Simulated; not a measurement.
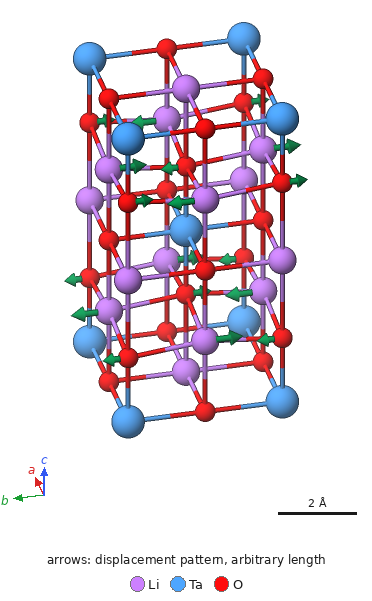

Normal modes of solid Li₃TaO₄, space group I4/mmm (No. 139), at the zone centre. The optical levels lie at 167i, 77 (×2), 300 (×2), 351, 357 (×2), 360, 395 (×2), 400, 411 (×2), 421, 449 (×2), 532 (×2), 583, 701 cm⁻¹. One mode is drawn. The green arrows give the relative displacements of the atoms. Style: ball-and-stick. Shown: the conventional cell (2 times the calculation's cell), from a free direction. Lengths and directions refer to the drawn axes.

These are results of DFT PBEsol, scalar-relativistic, plane waves, PAW, not measurements. Set-up: plane-wave cutoff 420 eV; k-point mesh 10 × 10 × 10; occupations gaussian; smearing width 0.05 eV; no spin polarisation.

Frequencies are those without the non-analytic (LO–TO) term.

Question: Which of these frequencies is the drawn mode's?

Answer: The level at 395 cm⁻¹. This is the E_g mode (doubly degenerate; one member of the set is drawn), optical level 7 of 14, counted from below (1 lower level is imaginary, so the structure is unstable), Raman-active by symmetry. The Li (2b) and Ta and O (4c) atoms stay at rest; atoms of one kind move against one another, with no net shift of any sublattice; of the bonds it mainly stretches Li–O, some lengthening while others shorten; the kinetic energy is shared as Li 51 %, O 49 %.
